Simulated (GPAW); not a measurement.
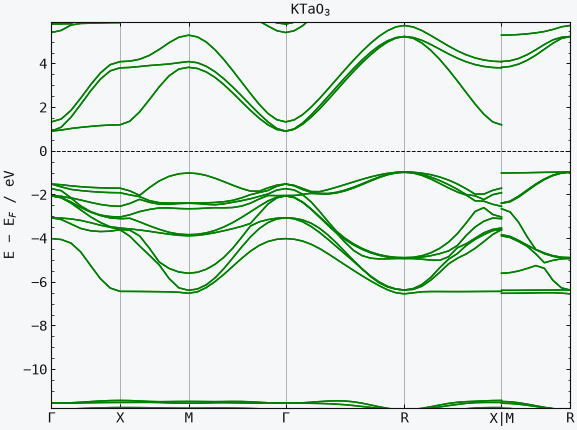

Band structure. Energies are counted from the Fermi level.

**What lattice type does the k path imply?**

A simple cubic lattice: the path Γ–X–M–Γ–R–X|M–R runs through the special points of its Brillouin zone.

System: cubic perovskite-type KTaO3, space group Pm-3m (No. 221), 5 atoms in the cell.

```xyz
5
Lattice="3.9883 0.0000 0.0000 0.0000 3.9883 0.0000 0.0000 0.0000 3.9883" Properties=species:S:1:pos:R:3 pbc="T T T"
Ta    0.0000    0.0000    0.0000
K     1.9942    1.9942    1.9942
O     0.0000    0.0000    1.9942
O     1.9942    0.0000    0.0000
O     0.0000    1.9942    0.0000
```

Method: LDA, the program's PAW data sets (release 1.2.1) made for this functional, spin-orbit coupling, no magnetisation, 6×6×6 k mesh, 800 eV cutoff (GPAW).

**Metal, semiconductor or insulator, and what is the gap?**

The material is gapped. The gap along this path is 1.87 eV and indirect, from the valence-band top at R to the conduction-band bottom at Γ; the smallest direct gap is 2.42 eV, at Γ. At M the top valence band lies only 0.05 eV lower.

**What are the direct gaps at Γ, X and M?**

The direct gaps are 2.42 eV at Γ, 2.90 eV at X and 4.84 eV at M.

**How much do the top valence band and the lowest conduction band disperse along the path?**

The top valence band spans 1.1 eV and the lowest conduction band 4.3 eV.

Spin-orbit coupling was added after a scalar SCF, so levels and gaps hold it while energy, forces, pressure and moments don't. This program's spin-orbit splittings come out too wide for heavy elements. LDA, GGA and most meta-GGA functionals understate gaps. The cell is at −6 GPa in this functional.

The LDA band structure behind this (5 atoms in its input) needed 2.3 min of wall time on one thread of Arm Neoverse V1. The host was shared with other jobs.
